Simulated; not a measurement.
## Geometry relaxation, with input and output: Fe

The run: geometry relaxation of Fe (P6₃/mmc, 2 atoms in the cell). Method and program: DFT PBE, scalar-relativistic, plane waves, PAW, no spin polarisation.

The structure was made by swapping elements on the sites of another compound; it need not be a known phase. It belongs to a series of runs on one base structure; here: Ru -> Fe on all its sites, cell and atoms relaxed. Figures and captions count atoms from 1; the log counts them from 0 in places.

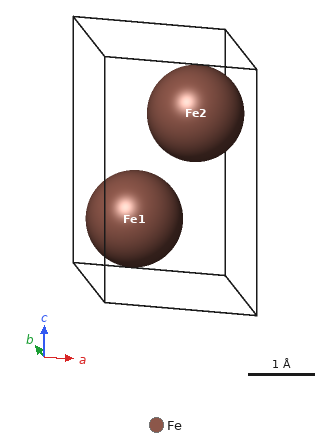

Figure 1. The input geometry (spheres-only view of the cell of the calculation, seen slightly off an axis; atoms are numbered from 1 in the order of the input).

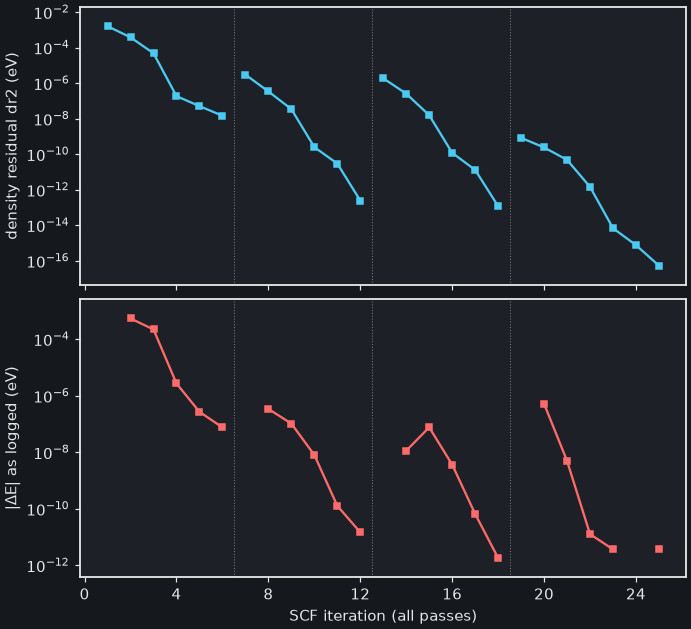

Figure 2. Convergence of the self-consistent field: density residual dr2 and size of the energy change against the SCF iteration. The dotted lines part the SCF passes of the relaxation: geometry steps, rejected trials and re-solves on a re-selected basis. The passes take 6, 6, 6 and 7 iterations.

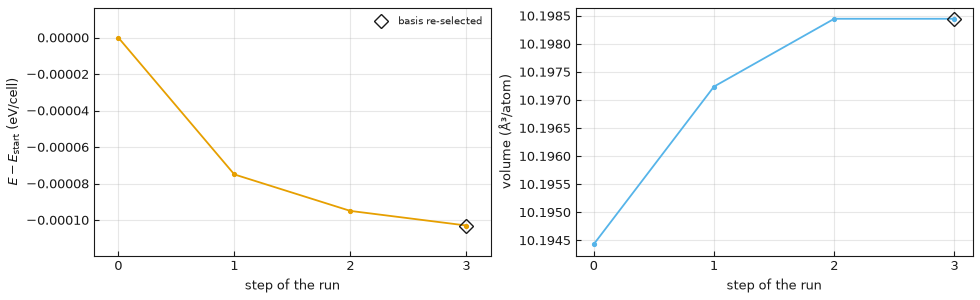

Figure 3. Progress of the relaxation, step by step (the first geometry is step 0 here and step 1 in the log). Over 2 geometry steps the energy falls by 0.1 meV per cell of the calculation. All forces vanish by symmetry, so only the cell relaxes. The pressure goes from 0.10 to 0.01 GPa. No atom moves by more than 0.005 Å relative to the cell. The space group stays P6_3/mmc (No. 194). A last SCF at the same geometry on a re-selected plane-wave basis shifts the energy by next to nothing (0.0 meV per cell of the calculation). (Atoms are counted from 1 in the order of the input.)

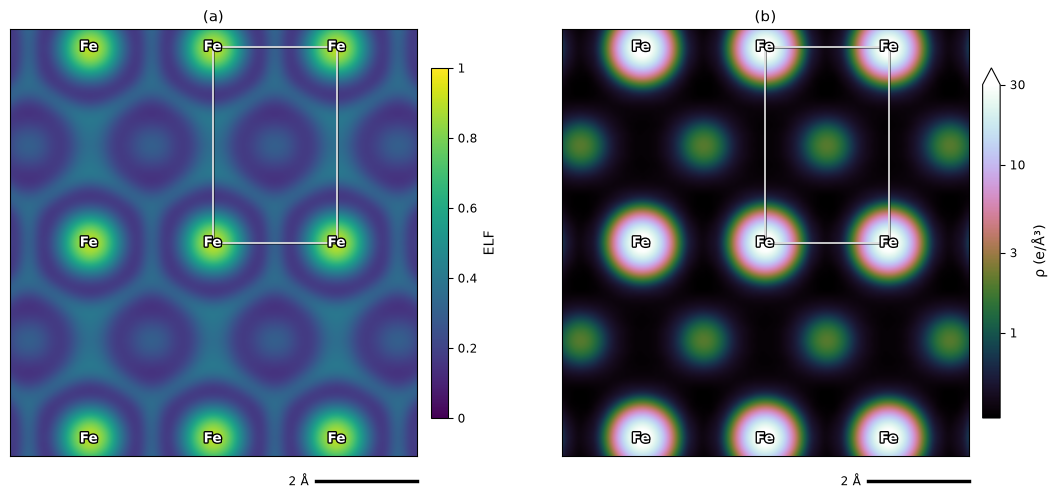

Figure 4. (a) ELF; (b) valence charge density (pseudo) on the (100) plane of the conventional cell. The plane passes through Fe nuclei. Fe–Fe (2.46 Å): the density is about 0.38 e/Å³ at the midpoint; the ELF is about 0.30 at the midpoint (no shared electron pair). Away from the nuclei the density in this plane falls to 0.31 e/Å³ at its lowest. The strong features right at Fe lie inside the PAW spheres (semicore, d or f shells) and say nothing about bonding. The plotted fields are those of the smooth pseudo-waves, so they aren't physical inside the PAW spheres.

The input that produced these results follows, with the program's output.

### Input file
```yaml
crystal:
  lattice:
    - [2.4584451111, 0.0, 0.0]
    - [-1.2292225555, 2.1290759201, 0.0]
    - [0.0, 0.0, 3.8953025445]
  atoms:
    - { symbol: Fe, position: [0.3333333333, 0.6666666667, 0.25] }
    - { symbol: Fe, position: [0.6666666667, 0.3333333333, 0.75] }
basis:
  ecutwfc: 420
kpoints:
  mp_grid: { grid: [21, 21, 12] }
hamiltonian:
  xc: pbe
scf:
  occupations: { method: gaussian, width: 0.1 }
output:
  forces: true
  stress: true
  eigenvalues: true
  write_density: true
  write_potential: true
  elf: true
  volumetric_format: npy
relax:
  adjacent_minimum: "off"
  f_tol: 0.01
  max_steps: 60
  cell: { stress_tol: 0.1 }
```

Launched with:
```bash
dft run input.yaml --threads 1 --pin off --max-ram 2560MiB --backend cpu --events-out ev --progress --plain --runs-dir out
```

### The program's output
```
Engine: dft, x86_64-unknown-linux-gnu
Pseudopotentials: kind: paw
Pseudopotential: Fe, paw, valence charge 16, recommended cutoff 420 eV (normal), Fe.paw
Functional definition: PBE
  parameter kappa = 0.804
  parameter beta = 0.06672455060314922
  exchange = pbe_x(kappa = kappa, mu = beta*pi^2/3)
  correlation = pbe_c(beta = beta)
Crystal: 2 atoms, lattice volume = 20.389 Å³
Basis set: ecut = 420 eV, 391 PW (Γ), exchange–correlation on 36×36×54 points (8 copies of the dense FFT grid, shifted against one another)
Bands: 20, of which v1, the nominal top of the filled ones, is band 16 counted from 1 (15 counted from 0)
Symmetry: 24 space group operations
Space group: P63/mmc (ITA 194), of the structure as read, at distance tolerance 2.7e-5 Å
k-points: 336 of 5292
Non-local potential: Fe, projectors of the file, l = 0: 3, l = 1: 2, l = 2: 3, l = 3: 1
PAW form: soft (Blöchl's): semilocal exchange-correlation on the pseudo side does not see the compensation charge
PAW one-centre angular grid: Fe, 590 points (default); XC on 64 Gauss nodes
Initial density: superposition of atomic densities (neutral atoms: chi_scale 0, normalization atom), corrected by the library's trained network
Initial wavefunctions: pseudopotential atomic-orbital guess
Functional: x = pbe(κ = 0.804, μ = 0.2195149727645171), c = pbe(β = 0.06672455060314922)
SCF iter   1: F=—  HF=-8960.819489 eV  |F-HF|=—  |Δ(HF+E_count)|=         —  Δρ=5.00e-3  dr2=1.60e-3  ethr=1.77e-3  ⟨swp⟩=4.0  Hψ=25065  notcnv=0
preconditioner: auto → none  [metal: Δε(μ)=0.002 eV  Ē_g=4.445 eV  σ=0.100 eV  W_gap=0.01  n_scr=2 (ndim 8)  ℏωp=32.9 eV  f_vac=0.000  D(μ)=2.72/eV (n_scr^D=36)  sad-step TF]
SCF iter   2: F=—  HF=-8960.820030 eV  |F-HF|=—  |Δ(HF+E_count)|=   5.41e-4  Δρ=2.65e-3  dr2=3.76e-4  ethr=4.99e-6  ⟨swp⟩=2.0  Hψ=12693  notcnv=0
SCF iter   3: F=—  HF=-8960.820251 eV  |F-HF|=—  |Δ(HF+E_count)|=   2.21e-4  Δρ=7.03e-4  dr2=4.80e-5  ethr=1.17e-6  ⟨swp⟩=2.4  Hψ=9325  notcnv=0
SCF iter   4: F=—  HF=-8960.820248 eV  |F-HF|=—  |Δ(HF+E_count)|=   2.71e-6  Δρ=5.45e-5  dr2=1.85e-7  ethr=1.50e-7  ⟨swp⟩=2.0  Hψ=9348  notcnv=0
SCF iter   5: F=—  HF=-8960.820248 eV  |F-HF|=—  |Δ(HF+E_count)|=   2.69e-7  Δρ=2.74e-5  dr2=5.07e-8  ethr=5.79e-10  ⟨swp⟩=2.2  Hψ=11958  notcnv=0
SCF iter   6: F=-8960.820248 eV  HF=-8960.820248 eV  |F-HF|=1.46e-8  |Δ(HF+E_count)|=   7.54e-8  Δρ=1.65e-5  dr2=1.46e-8  ethr=1.58e-10  ⟨swp⟩=7.7  Hψ=41471  notcnv=0
SCF 1 converged in 6 iterations: F = -8960.820248 eV  dr2 = 1.46e-8
  greatest PAW one-centre occupation: 1.000 electrons in one spin orbital (limit 2), on the Fe atom at site 1 (counted from 0), in its partial waves of l = 0
relax step   1: F+E_penalty+E_count = -8960.82024828 eV  Δ(F+E_penalty+E_count) = +0.000e0 eV  max|allowed force component| = 3.238e-17 eV/Å  Δτ_max = 0.0000 Å  P = +0.104 GPa  Ω = 20.389 Å³  (6 SCF iters, dr2 threshold 1.00e-7 eV, accepted)
Crystal: 2 atoms, lattice volume = 20.394 Å³
Initial density: handed on by an earlier stage of this run
Initial wavefunctions: those handed on with the density
iter 1 solved again at ethr=7.53e-9 eV; its pass at ethr=3.10e-3 eV (dr2=2.41e-6 eV) is discarded
SCF iter   1: F=—  HF=-8960.820324 eV  |F-HF|=—  |Δ(HF+E_count)|=         —  Δρ=1.53e-4  dr2=3.02e-6  ethr=7.53e-9  ⟨swp⟩=2.5  Hψ=34845  notcnv=0
preconditioner: auto → none  [metal: Δε(μ)=0.002 eV  Ē_g=4.441 eV  σ=0.100 eV  W_gap=0.01  n_scr=2 (ndim 8)  ℏωp=32.9 eV  f_vac=0.000  D(μ)=2.73/eV (n_scr^D=36)]
SCF iter   2: F=—  HF=-8960.820323 eV  |F-HF|=—  |Δ(HF+E_count)|=   3.40e-7  Δρ=5.90e-5  dr2=3.39e-7  ethr=7.53e-9  ⟨swp⟩=2.0  Hψ=8914  notcnv=0
iter 3 did not close the SCF: its close was put off for the readings that it lacked (scf_convergence_deferred on its scf_iter line)
SCF iter   3: F=-8960.820323 eV  HF=-8960.820323 eV  |F-HF|=2.95e-8  |Δ(HF+E_count)|=   1.03e-7  Δρ=1.73e-5  dr2=3.45e-8  ethr=1.06e-9  ⟨swp⟩=2.2  Hψ=9661  notcnv=0
iter 4 did not close the SCF: its close was put off for the readings that it lacked (scf_convergence_deferred on its scf_iter line)
SCF iter   4: F=-8960.820323 eV  HF=-8960.820323 eV  |F-HF|=6.73e-11  |Δ(HF+E_count)|=   8.02e-9  Δρ=1.99e-6  dr2=2.50e-10  ethr=1.08e-10  ⟨swp⟩=2.3  Hψ=10383  notcnv=0
iter 5 did not close the SCF: its close was put off for the readings that it lacked (scf_convergence_deferred on its scf_iter line)
SCF iter   5: F=-8960.820323 eV  HF=-8960.820323 eV  |F-HF|=2.73e-11  |Δ(HF+E_count)|=  1.27e-10  Δρ=6.73e-7  dr2=2.95e-11  ethr=1.00e-12  ⟨swp⟩=2.5  Hψ=11076  notcnv=0
SCF iter   6: F=-8960.820323 eV  HF=-8960.820323 eV  |F-HF|=0.00e0  |Δ(HF+E_count)|=  1.46e-11  Δρ=6.42e-8  dr2=2.46e-13  ethr=1.00e-12  ⟨swp⟩=4.2  Hψ=31100  notcnv=0
SCF 2 converged in 6 iterations: F = -8960.820323 eV  dr2 = 2.46e-13
relax step   2: F+E_penalty+E_count = -8960.82032333 eV  Δ(F+E_penalty+E_count) = -7.505e-5 eV  max|allowed force component| = 3.007e-17 eV/Å  Δτ_max = 0.0000 Å  P = +0.032 GPa  Ω = 20.394 Å³  energy of the carried Pulay correction = -4.226e-6 eV  (6 SCF iters, dr2 threshold 2.00e-7 eV, accepted)
Crystal: 2 atoms, lattice volume = 20.397 Å³
iter 1 solved again at ethr=4.25e-9 eV; its pass at ethr=3.10e-3 eV (dr2=1.36e-6 eV) is discarded
SCF iter   1: F=—  HF=-8960.820343 eV  |F-HF|=—  |Δ(HF+E_count)|=         —  Δρ=1.18e-4  dr2=1.87e-6  ethr=4.25e-9  ⟨swp⟩=3.0  Hψ=36801  notcnv=0
SCF iter   2: F=—  HF=-8960.820343 eV  |F-HF|=—  |Δ(HF+E_count)|=   1.13e-8  Δρ=5.07e-5  dr2=2.55e-7  ethr=4.25e-9  ⟨swp⟩=2.3  Hψ=9165  notcnv=0
iter 3 did not close the SCF: its close was put off for the readings that it lacked (scf_convergence_deferred on its scf_iter line)
SCF iter   3: F=-8960.820343 eV  HF=-8960.820343 eV  |F-HF|=1.37e-8  |Δ(HF+E_count)|=   7.59e-8  Δρ=1.17e-5  dr2=1.56e-8  ethr=7.98e-10  ⟨swp⟩=2.5  Hψ=9753  notcnv=0
iter 4 did not close the SCF: its close was put off for the readings that it lacked (scf_convergence_deferred on its scf_iter line)
SCF iter   4: F=-8960.820343 eV  HF=-8960.820343 eV  |F-HF|=3.64e-11  |Δ(HF+E_count)|=   3.65e-9  Δρ=1.52e-6  dr2=1.19e-10  ethr=4.89e-11  ⟨swp⟩=2.1  Hψ=9604  notcnv=0
iter 5 did not close the SCF: its close was put off for the readings that it lacked (scf_convergence_deferred on its scf_iter line)
SCF iter   5: F=-8960.820343 eV  HF=-8960.820343 eV  |F-HF|=9.09e-12  |Δ(HF+E_count)|=  6.55e-11  Δρ=4.20e-7  dr2=1.30e-11  ethr=1.00e-12  ⟨swp⟩=2.2  Hψ=11156  notcnv=0
SCF iter   6: F=-8960.820343 eV  HF=-8960.820343 eV  |F-HF|=1.82e-12  |Δ(HF+E_count)|=  1.82e-12  Δρ=5.35e-8  dr2=1.19e-13  ethr=1.00e-12  ⟨swp⟩=4.2  Hψ=31187  notcnv=0
SCF 3 converged in 6 iterations: F = -8960.820343 eV  dr2 = 1.19e-13
relax step   3: F+E_penalty+E_count = -8960.82034258 eV  Δ(F+E_penalty+E_count) = -1.925e-5 eV  max|allowed force component| = 2.313e-17 eV/Å  Δτ_max = 0.0000 Å  P = +0.005 GPa  Ω = 20.397 Å³  energy of the carried Pulay correction = -6.302e-6 eV  (6 SCF iters, dr2 threshold 1.99e-7 eV, accepted)
Initial wavefunctions: pseudopotential atomic-orbital guess (no wavefunctions were taken with the density)
iter 1 solved again at ethr=3.23e-10 eV; its pass at ethr=3.10e-3 eV (dr2=1.03e-7 eV) is discarded
SCF iter   1: F=—  HF=-8960.820350 eV  |F-HF|=—  |Δ(HF+E_count)|=         —  Δρ=8.74e-6  dr2=8.29e-10  ethr=3.23e-10  ⟨swp⟩=4.3  Hψ=53142  notcnv=0
SCF iter   2: F=—  HF=-8960.820351 eV  |F-HF|=—  |Δ(HF+E_count)|=   5.18e-7  Δρ=4.41e-6  dr2=2.40e-10  ethr=2.59e-12  ⟨swp⟩=2.0  Hψ=10654  notcnv=0
iter 3 did not close the SCF: its close was put off for the readings that it lacked (scf_convergence_deferred on its scf_iter line)
SCF iter   3: F=-8960.820351 eV  HF=-8960.820351 eV  |F-HF|=4.55e-11  |Δ(HF+E_count)|=   4.96e-9  Δρ=6.35e-7  dr2=4.79e-11  ethr=1.00e-12  ⟨swp⟩=2.7  Hψ=10025  notcnv=0
iter 4 did not close the SCF: its close was put off for the readings that it lacked (scf_convergence_deferred on its scf_iter line)
SCF iter   4: F=-8960.820351 eV  HF=-8960.820351 eV  |F-HF|=1.82e-12  |Δ(HF+E_count)|=  1.27e-11  Δρ=1.21e-7  dr2=1.45e-12  ethr=1.00e-12  ⟨swp⟩=1.0  Hψ=6720  notcnv=0
iter 5 did not close the SCF: its close was put off for the readings that it lacked (scf_convergence_deferred on its scf_iter line)
SCF iter   5: F=-8960.820351 eV  HF=-8960.820351 eV  |F-HF|=0.00e0  |Δ(HF+E_count)|=  3.64e-12  Δρ=1.51e-8  dr2=6.81e-15  ethr=1.00e-12  ⟨swp⟩=1.0  Hψ=6720  notcnv=0
iter 6 did not close the SCF: its close was put off for the readings that it lacked (scf_convergence_deferred on its scf_iter line)
SCF iter   6: F=-8960.820351 eV  HF=-8960.820351 eV  |F-HF|=3.64e-12  |Δ(HF+E_count)|=    0.00e0  Δρ=7.44e-9  dr2=7.61e-16  ethr=1.00e-12  ⟨swp⟩=1.0  Hψ=6720  notcnv=0
SCF iter   7: F=-8960.820351 eV  HF=-8960.820351 eV  |F-HF|=1.82e-12  |Δ(HF+E_count)|=  3.64e-12  Δρ=1.08e-9  dr2=5.32e-17  ethr=1.00e-12  ⟨swp⟩=2.4  Hψ=20585  notcnv=0
SCF 4 converged in 7 iterations: F = -8960.820351 eV  dr2 = 5.32e-17
relax step   4: F+E_penalty+E_count = -8960.82035087 eV  Δ(F+E_penalty+E_count) = -8.293e-6 eV  max|allowed force component| = 1.850e-17 eV/Å  Δτ_max = 0.0000 Å  P = +0.006 GPa  Ω = 20.397 Å³  stress off target by 6.87e-3 GPa  SCF on the basis re-selected at this cell (its energy is not comparable with the rows above)  (7 SCF iters)
basis re-selected at this cell: Δ(F+E_penalty+E_count) = -8.293e-6 eV, ΔP = +0.001 GPa vs the last step (what re-selecting the basis moved, of the pressure what is left beyond the Pulay correction that the steps carried, after the strain that the cell walked since its last selection, with what the two solves' SCF thresholds leave and, on support functions, any second-order correction that the steps lacked; it is no measure of the basis error at this ecutwfc). This SCF's stress stands 6.87e-3 GPa from its target on what of the cell is left free (relax.cell.stress_tol is 1.00e-1 GPa) and its largest allowed force component is 1.85e-17 eV/Å (relax.f_tol is 1.00e-2 eV/Å): within both
SCF converged after 7 iterations
Free energy (F): -8960.820351 eV
Harris-Foulkes:  -8960.820351 eV  (|F-HF|=1.82e-12)
Internal energy: -8960.806712 eV  (E = F + TS)
E sigma→0 (E₀):  -8960.813532 eV
Entropy (-TS):   -0.013639 eV (-6.819 meV/atom)
Fermi energy:    21.070049 eV
--- Per-component energies (eV) ---
  E_band       = -353.613882
  E_kinetic    = 710.411076
  E_local      = -3852.813106  (includes V_loc(G=0)·N_el)
  E_nonlocal   = 426.108257
  E_hartree    = 1630.023959
  E_xc         = -239.103165
  E_vxc        = -308.147850  (∫ρ·V_xc dr)
  E_paw        = -2726.717917  (= ΣΔE_a)
  E_vpaw       = -589.222022  (= ΣTr[D̂ρ^β])
  E_aug_tail   = 0.001844  (compensation charges beyond the density's cutoff)
  E_ewald      = -4908.717662
  E_smearing   = -0.013639  (= −TS)
  E_closure    = -0.000000  (closes the sum)
  Σ components = -8960.820351   (vs F -8960.820351, Δ=0.00e0)
--- Forces (eV/Å), atoms counted from 1 ---
  atom   1  Fe     0.00000000    -0.00000000    -0.00000000
  atom   2  Fe    -0.00000000     0.00000000     0.00000000
  max |Σ_I F_I| component: 4.63e-18 eV/Å
--- Stress (GPa, compression-positive) ---
        0.006872       0.000000      -0.000000
        0.000000       0.006872       0.000000
       -0.000000       0.000000       0.004339
  P = ⅓ Tr σ = 0.0060 GPa (0.060 kbar)
--- Band table (eV; the first three rows and the last of 336) ---
  k-point 0: bands = ["-66.1759", "-66.0409", "-32.5183", "-31.9718", "-31.9718", "-31.8741", "-31.8741", "-31.8620", "12.0340", "16.0853", "19.4091", "19.4091", "19.5413", "19.8796", "19.8796", "20.2242", "20.2242", "21.5131", "21.7970", "21.7970"]
  k-point 1: bands = ["-66.1736", "-66.0432", "-32.5075", "-31.9702", "-31.9702", "-31.8758", "-31.8758", "-31.8735", "12.1126", "16.0747", "19.3736", "19.3736", "19.5125", "19.8481", "19.8481", "20.2966", "20.2966", "21.2578", "21.7968", "21.7968"]
  k-point 2: bands = ["-66.1668", "-66.0499", "-32.4756", "-31.9653", "-31.9653", "-31.9072", "-31.8807", "-31.8807", "12.3455", "16.0269", "19.3014", "19.3014", "19.4303", "19.7620", "19.7620", "20.4766", "20.4766", "20.6388", "21.7891", "21.7891"]
  k-point 335: bands = ["-66.0308", "-66.0308", "-32.3695", "-32.3695", "-32.2130", "-32.2130", "-31.9696", "-31.9696", "17.7104", "17.7104", "17.7392", "17.7392", "18.8122", "18.8122", "20.3668", "20.3668", "21.8263", "21.8263", "28.0109", "28.0109"]
--- Relaxed structure (3 steps of the walk, 3 accepted, 1 SCFs on fresh bases) ---
  F+E_penalty+E_count = -8960.82035087 eV   max|allowed force component| = 1.850e-17 eV/Å   (the final SCF, on the basis selected at the relaxed cell)
  cell:  # Å, volume = 20.3969 Å³
    - [2.4606337197730292, -2.889328447432153e-11, -2.888587086410941e-35]
    - [-1.2303168598614924, 2.1309713107464896, 4.2720525200125565e-34]
    - [-3.432633265183944e-35, 7.5517931834046764e-34, 3.8899090555264033]
  atoms:
    - { symbol: Fe, position: [0.33333333333333326, 0.6666666666666665, 0.25] }
    - { symbol: Fe, position: [0.6666666666666665, 0.3333333333333333, 0.75] }
```

### Trajectory as extended XYZ (Å, eV, eV/Å), 4 frames, from step=1 to step=4
```
2
Lattice="2.4584 0.0000 0.0000 -1.2292 2.1291 0.0000 0.0000 0.0000 3.8953" Properties=species:S:1:pos:R:3:forces:R:3 step=1 energy=-8960.82025 pressure_GPa=0.10
Fe    0.0000    1.4194    0.9738    0.0000   0.0000   0.0000
Fe    1.2292    0.7097    2.9215    0.0000   0.0000   0.0000
2
Lattice="2.4597 0.0000 0.0000 -1.2298 2.1301 0.0000 0.0000 0.0000 3.8925" Properties=species:S:1:pos:R:3:forces:R:3 step=2 energy=-8960.82032 pressure_GPa=0.03
Fe    0.0000    1.4201    0.9731    0.0000   0.0000   0.0000
Fe    1.2298    0.7100    2.9194    0.0000   0.0000   0.0000
2
Lattice="2.4606 0.0000 0.0000 -1.2303 2.1310 0.0000 0.0000 0.0000 3.8899" Properties=species:S:1:pos:R:3:forces:R:3 step=3 energy=-8960.82034 pressure_GPa=0.01
Fe    0.0000    1.4206    0.9725    0.0000   0.0000   0.0000
Fe    1.2303    0.7103    2.9174    0.0000   0.0000   0.0000
2
Lattice="2.4606 0.0000 0.0000 -1.2303 2.1310 0.0000 0.0000 0.0000 3.8899" Properties=species:S:1:pos:R:3:forces:R:3 step=4 energy=-8960.82035 pressure_GPa=0.01
Fe    0.0000    1.4206    0.9725    0.0000   0.0000   0.0000
Fe    1.2303    0.7103    2.9174    0.0000   0.0000   0.0000
```

### Summary

| quantity | value |
| --- | --- |
| outcome | converged |
| space group (tolerance 0.01 Å) | P6₃/mmc (194) |
| electrons treated | 32 |
| free energy | −8960.8204 eV |
| Fermi energy | 21.070 eV |
| gap on the k-point mesh | none (metallic) |
| pressure | 0.01 GPa |
| final volume | 20.40 Å³ |
| largest force (length of the vector) at the end | under 0.001 eV/Å |
| final cell | a = 2.461 Å, b = 2.461 Å, c = 3.890 Å, α = 90.00°, β = 90.00°, γ = 120.00° |
| hardware | 1 thread of Intel Xeon @ 2.50GHz (Skylake/Cascade Lake), 192 GiB of memory available, shared host |
| wall time | 52 s |
| peak memory | 0.48 GiB |

### Notes

The run has no spin polarisation, so a magnetic state may lie lower.
